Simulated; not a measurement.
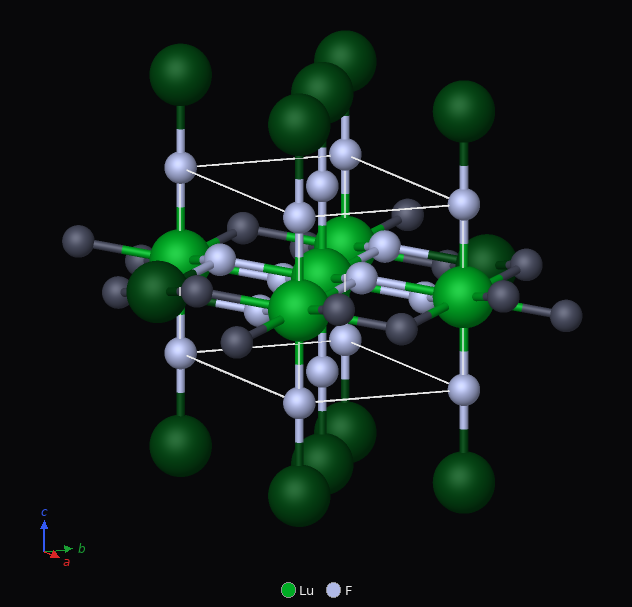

Drawn in the ball-and-stick manner and seen slightly off an axis. Thin lines show the conventional unit cell, with boundary atoms drawn in all their periodic places. Atoms just outside the outline that bond to atoms inside are added, in fainter colours.

LuF₃, space group C2/m (No. 12), a = 6.696 Å, b = 4.063 Å, c = 4.268 Å, α = 90.00°, β = 90.00°, γ = 90.00°. The model was built from a structure listed in the Materials Project. The cell was then strained or its atoms displaced on purpose. It went into a calculation with the program.

This one geometry was computed with an electronic-structure code (DFT, plane waves, PAW) at three levels of theory: r2SCAN, HSE06 and PBE. It was relaxed with r2SCAN and then strained.

### Which level gives the highest pressure at this volume, and what does that say about its equilibrium volume?

Highest: PBE (0.5 GPa), which points to the largest equilibrium volume. Lowest, with the smallest volume: r2SCAN (-3.5 GPa). Levels within 0.5 GPa of each other can't be told apart.

### How does the band gap change with the level of theory?

PBE: a gap of 6.62 eV, indirect; r2SCAN: a gap of 7.14 eV, indirect; HSE06: a gap of 9.08 eV, indirect.

### Collect the results in a table.

| level | cutoff (eV) | k-mesh of the run's cell | gap (eV) | pressure (GPa) |
| --- | --- | --- | --- | --- |
| r2SCAN | 500 | 12×12×6 | 7.14 | -3.5 |
| HSE06 | 420 | 6×6×4 | 9.08 | -1.9 |
| PBE | 420 | 12×12×6 | 6.62 | 0.5 |

Gaps are taken on the k-mesh or band path of each run.

Wall times with 4 atoms in the input: PBE single point, 6.6 s; r2SCAN single point, 13 s; HSE06 single point, 62 s. They ran on 4 threads of Arm Neoverse V2. Launch command: `dft run input.yaml --threads 4 --pin off --max-ram 4608MiB --backend cpu --events-out ev --progress --plain --runs-dir out`. Each time covers all that its run computed. The hosts were shared with other jobs. The program was a development build.
